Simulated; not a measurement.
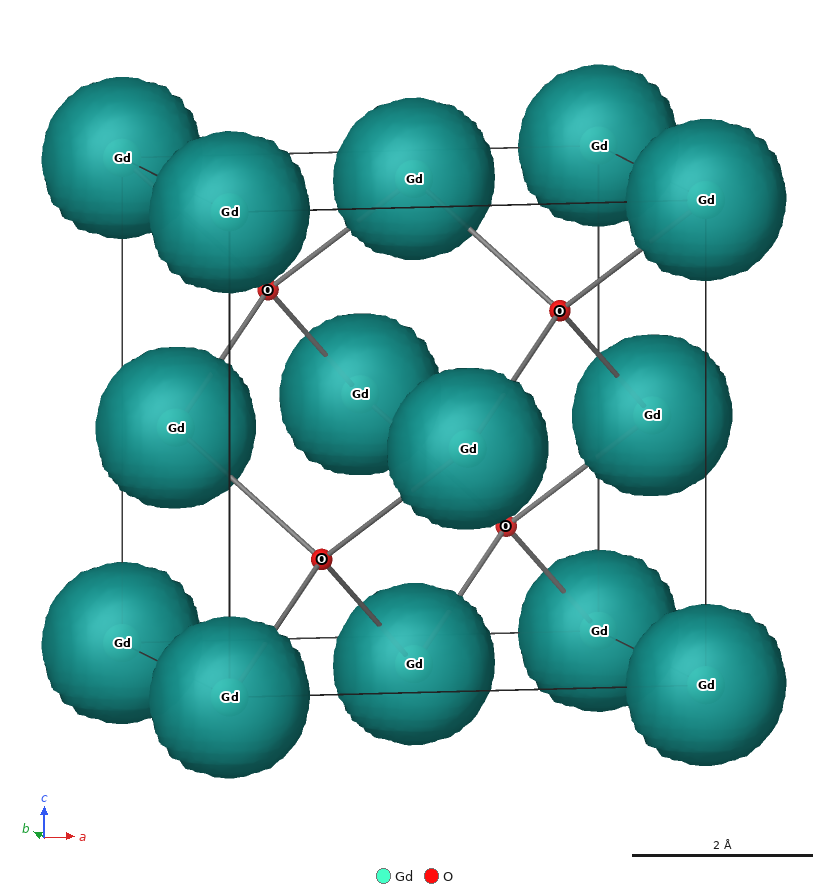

Figure. GdO. Isosurface of the magnetisation density (up minus down) at +0.2 e/Å³ (teal), seen slightly off an axis. Sticks mark near contacts.

Space group F-43m; computed pressure about −9 GPa in this cell; spin-polarised.

All numbers below come from Kohn-Sham DFT of a periodic cell, LDA, built-in PAW.

The density is the valence pseudo-density of a PAW calculation; it isn't the true density close to the nuclei.

> Where is the spin, and how is it ordered?

The largest spin moments sit on Gd: +6.7 μB (×4) in one cell of 8 atoms: parallel main moments, as they must be, since the calculation's own cell holds one magnetic site. The cell of the calculation (2 atoms) carries 7.1 μB of net spin moment.

Time and hardware: the LDA single point behind this (2 atoms in its input) took 7.3 s of wall time on 2 threads of Arm Neoverse V1, with a peak memory of 0.37 GiB. The host was shared, so the time is rough. The program was a development build.
